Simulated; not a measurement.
# MnS2: a series of runs

Runs on MnS2, each read by itself: gap and moments.

Computed with an electronic-structure code (DFT PBE, scalar-relativistic, plane waves, PAW, unless a step's input says otherwise).

## Step 1: The system as given

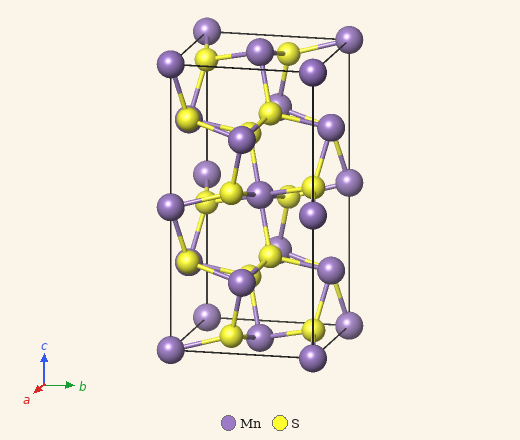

Start, viewed slightly off an axis; manganese light purple, sulfur yellow. Atoms on the faces are drawn again on the opposite ones.

As a file:

```cif
data_structure
_symmetry_space_group_name_H-M 'P 1'
_symmetry_Int_Tables_number 1
_cell_length_a 6.0970
_cell_length_b 6.0970
_cell_length_c 12.1940
_cell_angle_alpha 90.000
_cell_angle_beta 90.000
_cell_angle_gamma 90.000
_cell_volume 453.29
loop_
_atom_site_label
_atom_site_type_symbol
_atom_site_fract_x
_atom_site_fract_y
_atom_site_fract_z
_atom_site_occupancy
Mn1 Mn 0.00000 0.00000 0.00000 1
Mn2 Mn 0.00000 0.00000 0.50000 1
Mn3 Mn 0.50000 0.00000 0.25000 1
Mn4 Mn 0.50000 0.00000 0.75000 1
Mn5 Mn 0.50000 0.50000 0.00000 1
Mn6 Mn 0.50000 0.50000 0.50000 1
Mn7 Mn 0.00000 0.50000 0.25000 1
Mn8 Mn 0.00000 0.50000 0.75000 1
S1 S 0.40120 0.40120 0.20060 1
S2 S 0.40120 0.40120 0.70060 1
S3 S 0.09880 0.59880 0.45060 1
S4 S 0.09880 0.59880 0.95060 1
S5 S 0.90120 0.09880 0.29940 1
S6 S 0.90120 0.09880 0.79940 1
S7 S 0.59880 0.90120 0.04940 1
S8 S 0.59880 0.90120 0.54940 1
S9 S 0.59880 0.59880 0.29940 1
S10 S 0.59880 0.59880 0.79940 1
S11 S 0.90120 0.40120 0.04940 1
S12 S 0.90120 0.40120 0.54940 1
S13 S 0.09880 0.90120 0.20060 1
S14 S 0.09880 0.90120 0.70060 1
S15 S 0.40120 0.09880 0.45060 1
S16 S 0.40120 0.09880 0.95060 1
```

## Step 2: Fm

Input file input.yaml:

```yaml
crystal:
  lattice:
    - [6.097, 0.0, 0.0]
    - [0.0, 6.097, 0.0]
    - [0.0, 0.0, 12.194]
  atoms:
    - { symbol: Mn, position: [0.0, 0.0, 0.0], spin: 5.0 }
    - { symbol: Mn, position: [0.0, 0.0, 0.5], spin: 5.0 }
    - { symbol: Mn, position: [0.5, 0.0, 0.25], spin: 5.0 }
    - { symbol: Mn, position: [0.5, 0.0, 0.75], spin: 5.0 }
    - { symbol: Mn, position: [0.5, 0.5, 0.0], spin: 5.0 }
    - { symbol: Mn, position: [0.5, 0.5, 0.5], spin: 5.0 }
    - { symbol: Mn, position: [0.0, 0.5, 0.25], spin: 5.0 }
    - { symbol: Mn, position: [0.0, 0.5, 0.75], spin: 5.0 }
    - { symbol: S, position: [0.4012, 0.4012, 0.2006] }
    - { symbol: S, position: [0.4012, 0.4012, 0.7006] }
    - { symbol: S, position: [0.0988, 0.5988, 0.4506] }
    - { symbol: S, position: [0.0988, 0.5988, 0.9506] }
    - { symbol: S, position: [0.9012, 0.0988, 0.2994] }
    - { symbol: S, position: [0.9012, 0.0988, 0.7994] }
    - { symbol: S, position: [0.5988, 0.9012, 0.0494] }
    - { symbol: S, position: [0.5988, 0.9012, 0.5494] }
    - { symbol: S, position: [0.5988, 0.5988, 0.2994] }
    - { symbol: S, position: [0.5988, 0.5988, 0.7994] }
    - { symbol: S, position: [0.9012, 0.4012, 0.0494] }
    - { symbol: S, position: [0.9012, 0.4012, 0.5494] }
    - { symbol: S, position: [0.0988, 0.9012, 0.2006] }
    - { symbol: S, position: [0.0988, 0.9012, 0.7006] }
    - { symbol: S, position: [0.4012, 0.0988, 0.4506] }
    - { symbol: S, position: [0.4012, 0.0988, 0.9506] }
magnetization:
  spin_polarized: true
scf:
  occupations: { method: gaussian, width: 0.02 }
output:
  forces: true
  stress: true
  populations: true
  write_density: true
  write_potential: true
  elf: true
  volumetric_format: npy
hamiltonian:
  xc: pbe
kpoints:
  mp_grid: { grid: [4, 4, 2] }
```

The run is started by

```
dft run input.yaml --threads 8 --pin off --max-ram 16384MiB --backend cpu --events-out ev --progress --plain --runs-dir out
```

Standard output, shortened:

```text
Warning: RAYON_NUM_THREADS=8 ignored (pool sized by the plan → 8); use --threads N
[...]
Pseudopotentials: kind: paw
Pseudopotential: Mn, paw, valence charge 15, recommended cutoff 420 eV (normal), Mn.paw
Pseudopotential: S, paw, valence charge 6, recommended cutoff 420 eV (normal), S.paw
Functional definition: PBE
[...]
Crystal: 24 atoms, lattice volume = 453.293 Å³
Basis set: ecut = 420 eV, 8821 PW (Γ), exchange–correlation on 90×90×180 points (8 copies of the dense FFT grid, shifted against one another)
Bands: 154, of which v1, the nominal top of the filled ones, is band 108 counted from 1 (107 counted from 0)
Symmetry: 16 space group operations
Space group: Pa-3 (ITA 205), of the structure as read, at distance tolerance 7.7e-5 Å
Magnetic group: BNS 205.33 (UNI 1535), of the structure as read, at distance tolerance 7.7e-5 Å
k-points: 18 of 32
[...]
WARN: an SCF from antiferromagnetic starting moments (-5.00, -5.00, 5.00, 5.00, -5.00, -5.00, 5.00, 5.00, 0.00, 0.00, 0.00, 0.00, 0.00, 0.00, 0.00, 0.00, 0.00, 0.00, 0.00, 0.00, 0.00, 0.00, 0.00, 0.00 Bohr magnetons, atom by atom) was not made, by what the run has read of turns of its [...]
--- Band table (eV; the first three rows and the last of 36) ---
[...]
--- Löwdin populations: 24 sites ---
  site symbol       q [e]    m [muB]
     0     Mn     13.9619     4.5133
     1     Mn     13.9619     4.5133
     2     Mn     13.9619     4.5133
     3     Mn     13.9619     4.5133
     4     Mn     13.9619     4.5133
     5     Mn     13.9619     4.5133
     6     Mn     13.9619     4.5133
     7     Mn     13.9619     4.5133
     8      S      6.4028     0.1569
     9      S      6.4028     0.1569
    10      S      6.4028     0.1569
    11      S      6.4028     0.1569
    12      S      6.4028     0.1569
    13      S      6.4028     0.1569
    14      S      6.4028     0.1569
    15      S      6.4028     0.1569
    16      S      6.4028     0.1569
    17      S      6.4028     0.1569
    18      S      6.4028     0.1569
    19      S      6.4028     0.1569
    20      S      6.4028     0.1569
    21      S      6.4028     0.1569
    22      S      6.4028     0.1569
    23      S      6.4028     0.1569
  spilling = 0.008614 (of n_electrons = 216.000000)
```

Caution: the run may have ended on a state that is not the lowest.

It took 43 s on 8 threads of Arm Neoverse V2, shared host; peak memory 3.8 GiB.

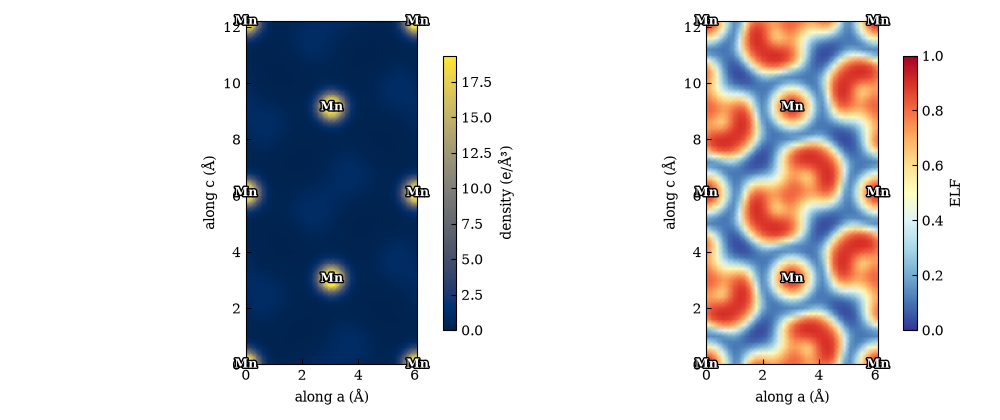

Density (left) and ELF (right) in a lattice plane of the grid's cell (edges 6.10 and 12.19 Å, at 0.000 of the third edge), which holds Mn. Only atoms in the plane are labelled; the density scale stops at 19.35 e/Å³. Both are smooth fields of the valence electrons: close to the nuclei they are not physical.

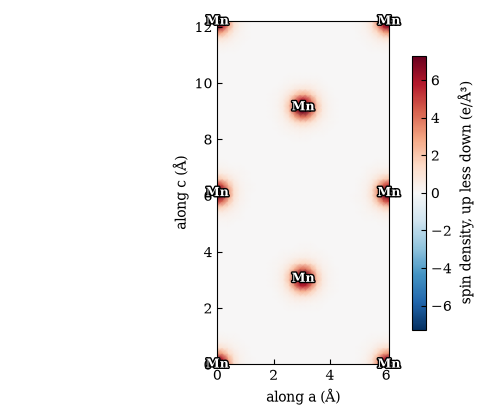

Spin density in a lattice plane of the grid's cell (edges 6.10 and 12.19 Å, at 0.000 of the third edge), which holds Mn.

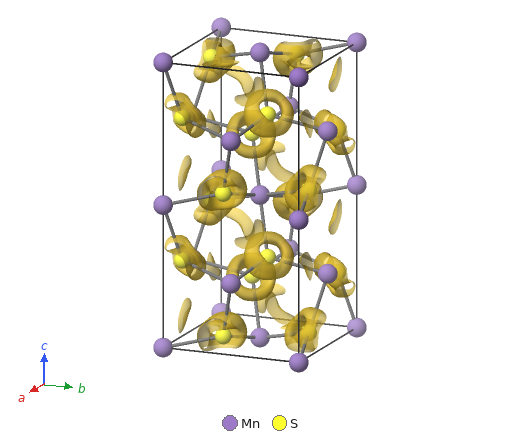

Surface of ELF = 0.85, drawn in one cell.

The highest ELF values outside the cores: 0.93 on the S–Mn line, 0.8 Å from S; 0.93 in the shell around S, 0.8 Å from S; 0.81 on the S–S line, 0.9 Å from S.

## Step 3: T1

input.yaml: that of step 2 with these lines changed.

```diff
@@ -8,6 +8,6 @@
     - { symbol: Mn, position: [0.0, 0.0, 0.5], spin: 5.0 }
-    - { symbol: Mn, position: [0.5, 0.0, 0.25], spin: 5.0 }
-    - { symbol: Mn, position: [0.5, 0.0, 0.75], spin: 5.0 }
-    - { symbol: Mn, position: [0.5, 0.5, 0.0], spin: 5.0 }
-    - { symbol: Mn, position: [0.5, 0.5, 0.5], spin: 5.0 }
+    - { symbol: Mn, position: [0.5, 0.0, 0.25], spin: -5.0 }
+    - { symbol: Mn, position: [0.5, 0.0, 0.75], spin: -5.0 }
+    - { symbol: Mn, position: [0.5, 0.5, 0.0], spin: -5.0 }
+    - { symbol: Mn, position: [0.5, 0.5, 0.5], spin: -5.0 }
     - { symbol: Mn, position: [0.0, 0.5, 0.25], spin: 5.0 }
@@ -38,6 +38,2 @@
   populations: true
-  write_density: true
-  write_potential: true
-  elf: true
-  volumetric_format: npy
 hamiltonian:
```

The run is started by

```
dft run input.yaml --threads 8 --pin off --max-ram 16384MiB --backend cpu --events-out ev --progress --plain --runs-dir out
```

Standard output, shortened:

```text
Warning: RAYON_NUM_THREADS=8 ignored (pool sized by the plan → 8); use --threads N
[...]
[... 4 set-up lines as earlier in the session ...]
[...]
Crystal: 24 atoms, lattice volume = 453.293 Å³
Basis set: ecut = 420 eV, 8821 PW (Γ), exchange–correlation on 90×90×180 points (8 copies of the dense FFT grid, shifted against one another)
[...]
WARN: an SCF from antiferromagnetic starting moments (-5.00, 5.00, 5.00, -5.00, 5.00, -5.00, -5.00, 5.00, 0.00, 0.00, 0.00, 0.00, 0.00, 0.00, 0.00, 0.00, 0.00, 0.00, 0.00, 0.00, 0.00, 0.00, 0.00, 0.00 Bohr magnetons, atom by atom) was not made, by what the run has read of turns of its [...]
     5     Mn     14.0163    -4.3834
     6     Mn     14.0163     4.3835
     7     Mn     14.0163     4.3835
     8      S      6.3764    -0.0448
     9      S      6.3764    -0.0448
    10      S      6.3764     0.0448
    11      S      6.3764     0.0448
    12      S      6.3764     0.0448
    13      S      6.3764     0.0448
    14      S      6.3764    -0.0448
    15      S      6.3764    -0.0448
    16      S      6.3764    -0.0448
    17      S      6.3764    -0.0448
    18      S      6.3764     0.0448
    19      S      6.3764     0.0448
    20      S      6.3764     0.0448
    21      S      6.3764     0.0448
    22      S      6.3764    -0.0448
    23      S      6.3764    -0.0448
  spilling = 0.008552 (of n_electrons = 216.000000)
```

Caution: the run may have ended on a state that is not the lowest.

Run time: 45 s. Hardware: 8 threads of Arm Neoverse V2, shared host; peak memory 3.8 GiB.

## Step 4: T3

input.yaml: that of step 3 with these lines changed.

```diff
@@ -7,8 +7,8 @@
     - { symbol: Mn, position: [0.0, 0.0, 0.0], spin: 5.0 }
-    - { symbol: Mn, position: [0.0, 0.0, 0.5], spin: 5.0 }
-    - { symbol: Mn, position: [0.5, 0.0, 0.25], spin: -5.0 }
+    - { symbol: Mn, position: [0.0, 0.0, 0.5], spin: -5.0 }
+    - { symbol: Mn, position: [0.5, 0.0, 0.25], spin: 5.0 }
     - { symbol: Mn, position: [0.5, 0.0, 0.75], spin: -5.0 }
     - { symbol: Mn, position: [0.5, 0.5, 0.0], spin: -5.0 }
-    - { symbol: Mn, position: [0.5, 0.5, 0.5], spin: -5.0 }
-    - { symbol: Mn, position: [0.0, 0.5, 0.25], spin: 5.0 }
+    - { symbol: Mn, position: [0.5, 0.5, 0.5], spin: 5.0 }
+    - { symbol: Mn, position: [0.0, 0.5, 0.25], spin: -5.0 }
     - { symbol: Mn, position: [0.0, 0.5, 0.75], spin: 5.0 }
@@ -37,2 +37,3 @@
   stress: true
+  eigenvalues: true
   populations: true
```

The run is started by

```
dft run input.yaml --threads 8 --pin off --max-ram 16384MiB --backend cpu --events-out ev --progress --plain --runs-dir out
```

Standard output, shortened:

```text
Warning: RAYON_NUM_THREADS=8 ignored (pool sized by the plan → 8); use --threads N
[...]
[... 4 set-up lines as earlier in the session ...]
[...]
Crystal: 24 atoms, lattice volume = 453.293 Å³
Basis set: ecut = 420 eV, 8821 PW (Γ), exchange–correlation on 90×90×180 points (8 copies of the dense FFT grid, shifted against one another)
[...]
WARN: an SCF from antiferromagnetic starting moments (-5.00, -5.00, 5.00, 5.00, -5.00, -5.00, 5.00, 5.00, 0.00, 0.00, 0.00, 0.00, 0.00, 0.00, 0.00, 0.00, 0.00, 0.00, 0.00, 0.00, 0.00, 0.00, 0.00, 0.00 Bohr magnetons, atom by atom) was not made, by what the run has read of turns of its [...]
     5     Mn     14.0166     4.3803
     6     Mn     14.0166    -4.3803
     7     Mn     14.0166     4.3803
     8      S      6.3771    -0.0360
     9      S      6.3771     0.0360
    10      S      6.3754    -0.0230
    11      S      6.3754     0.0230
    12      S      6.3754    -0.0230
    13      S      6.3754     0.0230
    14      S      6.3771     0.0360
    15      S      6.3771    -0.0360
    16      S      6.3754     0.0230
    17      S      6.3754    -0.0230
    18      S      6.3771    -0.0360
    19      S      6.3771     0.0360
    20      S      6.3771     0.0360
    21      S      6.3771    -0.0360
    22      S      6.3754     0.0230
    23      S      6.3754    -0.0230
  spilling = 0.008554 (of n_electrons = 216.000000)
```

Caution: the run may have ended on a state that is not the lowest.

It took 36 s on 8 threads of Arm Neoverse V2, shared host; peak memory 3.6 GiB.

(Continued in part 2 of 3.)
